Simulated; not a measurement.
# Single-point calculation of Ta₁₆H₃N₁₇ (part 2 of 2)

Ta₁₆H₃N₁₇ (slab, 36 atoms in the cell); DFT PBE, scalar-relativistic, plane waves, PAW, no spin polarisation; cutoff 420 eV, 4×3×1 k-mesh, Gaussian smearing of 0.1 eV. The structure derives from an entry of the Crystallography Open Database. It belongs to a series of runs on one base structure; here: the whole at its places in the relaxed adsorbed structure.

Output, continued:
```
  k-point 0: bands = ["-64.5745", "-64.5706", "-64.5403", "-64.5371", "-64.5008", "-64.4968", "-64.4584", "-64.3782", "-64.2862", "-64.2512", "-64.2151", "-64.1793", "-64.1252", "-64.1078", "-64.0912", "-64.0761", "-31.5715", "-31.5171", "-31.4423", "-31.4218", "-31.3669", "-31.3548", "-31.3421", "-31.3075", "-31.2825", "-31.2807", "-31.2646", "-31.2060", "-31.2050", "-31.1913", "-31.1873", "-31.1827", "-31.1816", "-31.1022", "-31.0964", "-31.0799", "-30.9642", "-30.9484", "-30.9328", "-30.9121",
      "-30.9024", "-30.8968", "-30.8300", "-30.8037", "-30.7864", "-30.7859", "-30.7731", "-30.7316", "-30.6850", "-30.6814", "-30.6335", "-30.5817", "-30.5660", "-30.5641", "-30.5553", "-30.5546", "-30.5534", "-30.5410", "-30.5398", "-30.4939", "-30.4765", "-30.4232", "-30.3083", "-30.2736", "-15.8125", "-12.9795", "-11.9073", "-11.5604", "-11.5250", "-11.4200", "-11.4155", "-11.3056", "-11.3031", "-11.0938", "-10.6916", "-10.6642", "-10.5364", "-10.5306", "-10.2345", "-10.1761",
      "-10.1317", "-5.9863", "-5.9764", "-4.2448", "-3.5698", "-3.5295", "-3.5190", "-3.1111", "-2.8871", "-2.8616", "-2.8406", "-2.7224", "-2.6585", "-2.4494", "-2.3296", "-2.2120", "-2.1898", "-2.0650", "-1.9070", "-1.9038", "-1.5595", "-1.3491", "-1.3456", "-1.2592", "-0.9838", "-0.9474", "-0.9004", "-0.8492", "-0.7702", "-0.7675", "-0.7533", "-0.5064", "-0.5031", "-0.4336", "-0.3398", "-0.2153", "-0.1932", "0.0257", "0.0839", "0.0864",
      "0.2272", "0.2617", "0.2908", "0.3020", "0.5073", "0.5215", "0.6489", "0.8104", "1.0170", "1.1095", "1.1256", "1.3615", "1.4501", "1.5918", "1.8648", "1.8868", "2.0590", "2.3620", "2.7187", "2.7481", "3.1289", "3.3576", "3.4395", "3.4437", "3.7586", "3.9863", "4.2378", "4.3289", "4.4168", "4.4181", "4.5194", "4.6313", "4.6701", "4.7585", "5.0640", "5.2782", "5.6154", "5.7737", "5.8138", "5.8243",
      "5.9641", "6.1189", "6.2948", "6.3041", "6.5906", "6.6426", "6.6916", "6.8659", "6.9189", "6.9512", "6.9860", "7.0316", "7.0889", "7.1313", "7.2807", "7.2982", "7.4182", "7.4547", "7.5272", "7.5438", "7.6083", "7.7503", "7.8489", "7.9460"]
  k-point 1: bands = ["-64.5742", "-64.5709", "-64.5403", "-64.5371", "-64.5002", "-64.4974", "-64.4584", "-64.3782", "-64.2862", "-64.2512", "-64.2152", "-64.1793", "-64.1245", "-64.1083", "-64.0912", "-64.0761", "-31.5694", "-31.5134", "-31.4320", "-31.3873", "-31.3649", "-31.3562", "-31.3397", "-31.3049", "-31.3036", "-31.2831", "-31.2781", "-31.2301", "-31.2050", "-31.2044", "-31.1753", "-31.1725", "-31.1708", "-31.1434", "-31.1100", "-31.0875", "-30.9451", "-30.9302", "-30.9299", "-30.9125",
      "-30.9045", "-30.8985", "-30.8282", "-30.7973", "-30.7919", "-30.7876", "-30.7742", "-30.7340", "-30.6774", "-30.6462", "-30.6259", "-30.5909", "-30.5760", "-30.5744", "-30.5685", "-30.5612", "-30.5472", "-30.5399", "-30.5390", "-30.4815", "-30.4771", "-30.4319", "-30.3020", "-30.2784", "-15.8124", "-12.7340", "-12.1290", "-11.7409", "-11.4407", "-11.4075", "-11.4008", "-11.3066", "-11.3040", "-10.9932", "-10.7970", "-10.5664", "-10.5341", "-10.5283", "-10.3254", "-10.1815",
      "-10.1274", "-5.9856", "-5.9758", "-3.9307", "-3.5673", "-3.5256", "-3.4228", "-3.4126", "-3.2778", "-3.2527", "-2.8695", "-2.7523", "-2.6396", "-2.6206", "-2.3741", "-2.3435", "-2.3077", "-2.1031", "-2.0906", "-1.8934", "-1.7364", "-1.2206", "-1.1384", "-1.1297", "-0.8527", "-0.7773", "-0.7554", "-0.7178", "-0.7107", "-0.5989", "-0.5971", "-0.3142", "-0.2567", "-0.2203", "-0.1383", "-0.1089", "-0.0466", "-0.0142", "0.1374", "0.1608",
      "0.1690", "0.2628", "0.2701", "0.4278", "0.4689", "0.5590", "0.5709", "0.7954", "0.8200", "0.8475", "1.0028", "1.3918", "1.4620", "1.4998", "2.3564", "2.3973", "2.4026", "2.6758", "2.8265", "2.8305", "3.1163", "3.1822", "3.2986", "3.3097", "3.7522", "3.8846", "4.0829", "4.1291", "4.1304", "4.2481", "4.6891", "4.7112", "4.7859", "4.8299", "4.9092", "5.3217", "5.4613", "5.4779", "5.5221", "5.7981",
      "5.8711", "5.9023", "5.9922", "6.2451", "6.3301", "6.5400", "6.6428", "6.7796", "6.8595", "6.9725", "7.0220", "7.0387", "7.0671", "7.1679", "7.2268", "7.2586", "7.3054", "7.4145", "7.5766", "7.6484", "7.7167", "7.7517", "7.7992", "7.8300"]
  k-point 2: bands = ["-64.5694", "-64.5657", "-64.5453", "-64.5421", "-64.4987", "-64.4918", "-64.4642", "-64.3796", "-64.2811", "-64.2564", "-64.2100", "-64.1845", "-64.1201", "-64.1033", "-64.0961", "-64.0807", "-31.4813", "-31.4299", "-31.4190", "-31.3866", "-31.3532", "-31.3348", "-31.3237", "-31.2729", "-31.2690", "-31.2570", "-31.2390", "-31.1922", "-31.1895", "-31.1847", "-31.1795", "-31.1278", "-31.1169", "-31.1049", "-31.1001", "-31.0690", "-30.9647", "-30.9583", "-30.9473", "-30.9351",
      "-30.8927", "-30.8814", "-30.8719", "-30.8505", "-30.8156", "-30.8089", "-30.7978", "-30.7643", "-30.6669", "-30.6617", "-30.6547", "-30.6455", "-30.6224", "-30.6153", "-30.5713", "-30.5656", "-30.5552", "-30.5435", "-30.5363", "-30.5151", "-30.4960", "-30.4358", "-30.3923", "-30.3559", "-15.8117", "-12.7456", "-11.7782", "-11.6397", "-11.5927", "-11.4750", "-11.3930", "-11.3721", "-11.3008", "-11.0287", "-10.6413", "-10.6371", "-10.6113", "-10.5367", "-10.2697", "-10.2088",
      "-10.1565", "-5.9885", "-5.9792", "-3.9241", "-3.3470", "-3.3058", "-3.2932", "-2.9439", "-2.9187", "-2.8756", "-2.7873", "-2.6157", "-2.5289", "-2.4360", "-2.2655", "-2.1629", "-2.0883", "-2.0239", "-1.9291", "-1.8800", "-1.6432", "-1.5522", "-1.2745", "-1.2662", "-1.1445", "-1.0517", "-0.9382", "-0.8920", "-0.8723", "-0.6635", "-0.5703", "-0.5509", "-0.5186", "-0.4979", "-0.3682", "-0.3345", "-0.1656", "-0.0026", "0.0436", "0.1390",
      "0.1721", "0.2567", "0.3078", "0.4120", "0.4610", "0.4769", "0.6537", "0.6878", "0.7031", "0.7919", "0.9902", "1.0286", "1.7134", "2.0509", "2.1902", "2.2694", "2.4763", "2.5113", "2.7743", "2.8501", "2.9610", "3.2351", "3.2987", "3.4070", "3.5746", "4.0336", "4.1547", "4.1665", "4.1986", "4.2815", "4.3770", "4.5097", "4.6308", "4.7690", "5.1051", "5.3894", "5.4213", "5.4866", "5.5495", "5.7433",
      "5.7970", "5.9402", "6.0938", "6.1785", "6.2905", "6.5657", "6.7612", "6.8293", "6.8817", "6.9109", "6.9406", "6.9724", "7.0240", "7.1867", "7.2277", "7.3067", "7.3931", "7.4888", "7.5325", "7.5451", "7.6249", "7.7155", "7.7599", "7.8114"]
  k-point 6: bands = ["-64.5576", "-64.5570", "-64.5547", "-64.5532", "-64.4969", "-64.4794", "-64.4768", "-64.3812", "-64.2688", "-64.2687", "-64.1991", "-64.1955", "-64.1087", "-64.1073", "-64.0941", "-64.0901", "-31.3729", "-31.3570", "-31.3429", "-31.3356", "-31.3224", "-31.3003", "-31.2759", "-31.2688", "-31.2576", "-31.2403", "-31.2297", "-31.1999", "-31.1793", "-31.1750", "-31.1487", "-31.1402", "-31.0961", "-31.0806", "-31.0603", "-31.0411", "-30.9706", "-30.9676", "-30.9462", "-30.9406",
      "-30.8850", "-30.8826", "-30.8691", "-30.8609", "-30.8487", "-30.8470", "-30.8292", "-30.8265", "-30.7194", "-30.7154", "-30.7120", "-30.6618", "-30.6233", "-30.5984", "-30.5925", "-30.5877", "-30.5746", "-30.5704", "-30.5586", "-30.5315", "-30.5028", "-30.4846", "-30.4540", "-30.4374", "-15.8111", "-12.2588", "-12.0118", "-11.8066", "-11.5792", "-11.4440", "-11.4280", "-11.3482", "-11.2973", "-10.9001", "-10.7703", "-10.6687", "-10.5171", "-10.4916", "-10.3652", "-10.2651",
      "-10.1471", "-5.9945", "-5.9783", "-3.3894", "-3.1783", "-3.0862", "-2.9636", "-2.9391", "-2.8859", "-2.8118", "-2.5406", "-2.5253", "-2.4874", "-2.4297", "-2.3309", "-2.2565", "-2.0445", "-1.9400", "-1.9130", "-1.8126", "-1.6828", "-1.5966", "-1.4963", "-1.3318", "-1.2211", "-1.0680", "-1.0090", "-0.9743", "-0.9483", "-0.7779", "-0.7469", "-0.6407", "-0.4378", "-0.3398", "-0.3253", "-0.2759", "-0.1029", "-0.0285", "-0.0005", "0.1497",
      "0.2065", "0.2356", "0.2581", "0.3268", "0.3402", "0.4181", "0.5322", "0.6868", "0.6950", "0.7747", "0.8678", "1.0660", "2.0099", "2.1867", "2.3751", "2.5987", "2.6792", "2.7865", "2.8480", "2.9752", "3.1223", "3.1532", "3.1843", "3.3064", "3.4130", "3.6750", "3.8950", "3.8985", "3.9452", "3.9746", "4.0285", "4.5253", "4.9635", "5.0275", "5.1315", "5.1840", "5.2057", "5.3670", "5.4655", "5.5885",
      "5.7393", "5.8348", "5.9836", "6.1530", "6.2248", "6.3509", "6.4256", "6.4731", "6.5474", "6.5979", "6.6910", "6.7959", "6.9248", "6.9697", "7.1311", "7.1786", "7.2588", "7.3856", "7.4694", "7.4960", "7.5072", "7.6117", "7.6613", "7.7278"]
```

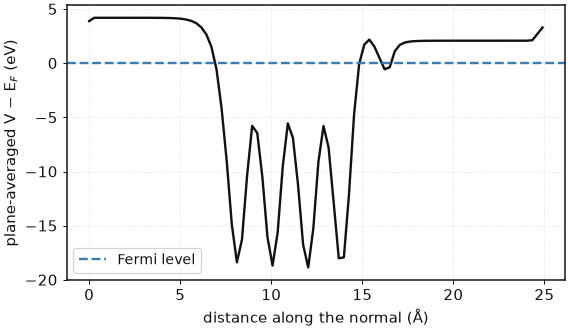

Fig. 1: Plane average of the electrostatic potential energy of an electron across the cell, from the Fermi level. The vacuum level lies 2.08 eV above the Fermi level on the upper side and 4.19 eV on the lower.

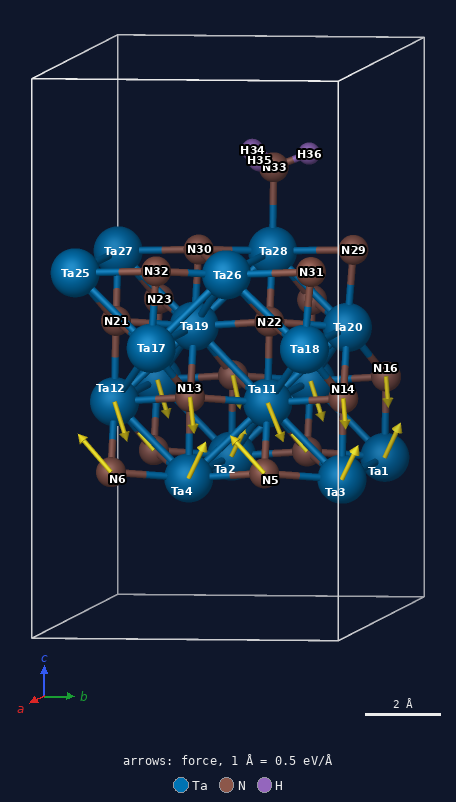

Fig. 2: Forces on the atoms as yellow arrows (ball-and-stick view of the cell of the calculation, with the vacuum cut short, seen slightly off an axis; atoms are numbered from 1 in the order of the input); the smallest are left out. The largest act on N7 (0.72 eV/Å); N5 (0.70 eV/Å); N6, N8 (0.69 eV/Å); Ta4 (0.59 eV/Å), among others. The geometry is not a stationary point of this energy.

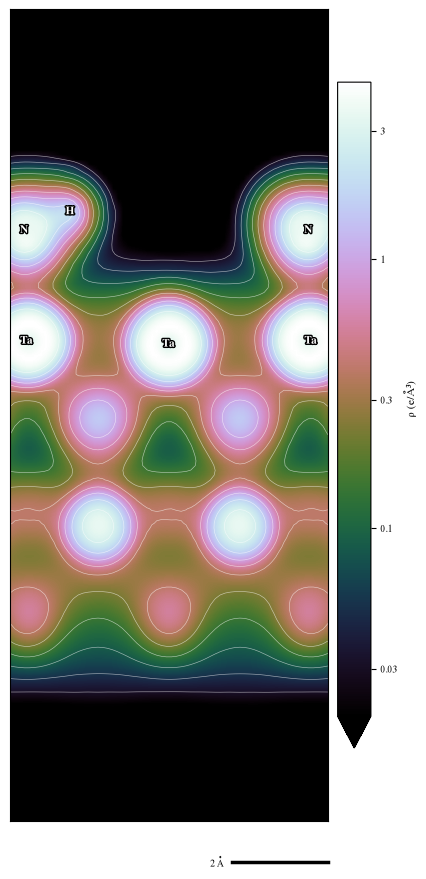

Fig. 3: Valence electron density on the (010) plane of the calculation cell, a cut from vacuum to vacuum. The section cuts through Ta, N and H sites. N–H (1.02 Å): ρ is about 2.9 e/Å³ halfway. Ta–N (2.30 Å): ρ is about 0.46 e/Å³ halfway. The density dies away to nearly zero in the vacuum. The plotted fields are those of the smooth pseudo-waves, so they aren't physical inside the PAW spheres.

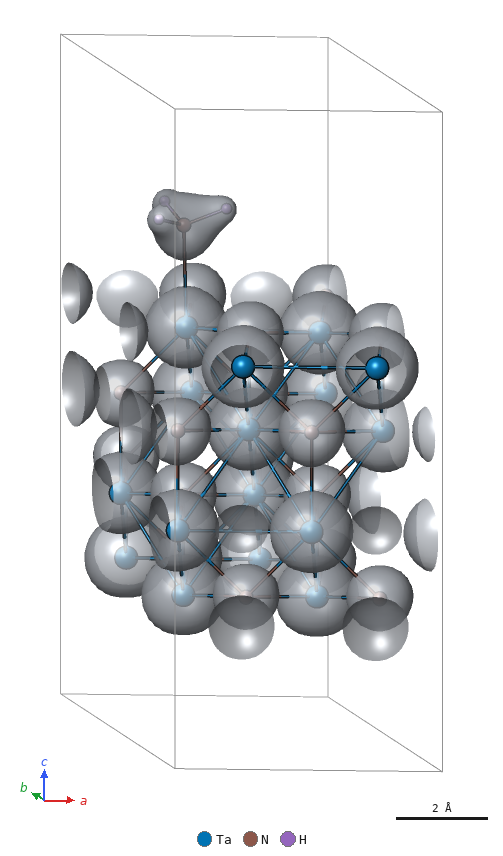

Fig. 4: Isosurface of the valence pseudo-density at 1 e/Å³ (grey), seen slightly off an axis. Sticks mark near contacts. At this value the density breaks into separate islands; it holds about 60 % of the electrons treated as valence (semicore included). It is pinched off along the Ta–N (2.07 Å), Ta–Ta (2.85 Å) and Ta–N (2.14 Å) contacts. On the grid the lowest density along these lines, outside the cores, is 2.2 e/Å³ (N–H, 1.02 Å), 0.8 e/Å³ (Ta–N, 2.07 Å), 0.35 e/Å³ (Ta–Ta, 2.85 Å) and 0.66 e/Å³ (Ta–N, 2.14 Å).

The PBE single point behind this (36 atoms in its input) took 56 s on 4 threads of Arm Neoverse V2, with a peak memory of 3.9 GiB. The command was `dft run input.yaml --threads 4 --pin off --max-ram 10240MiB --backend cpu --events-out ev --progress --plain --runs-dir out`. The host was shared with other jobs. The program was a development build.
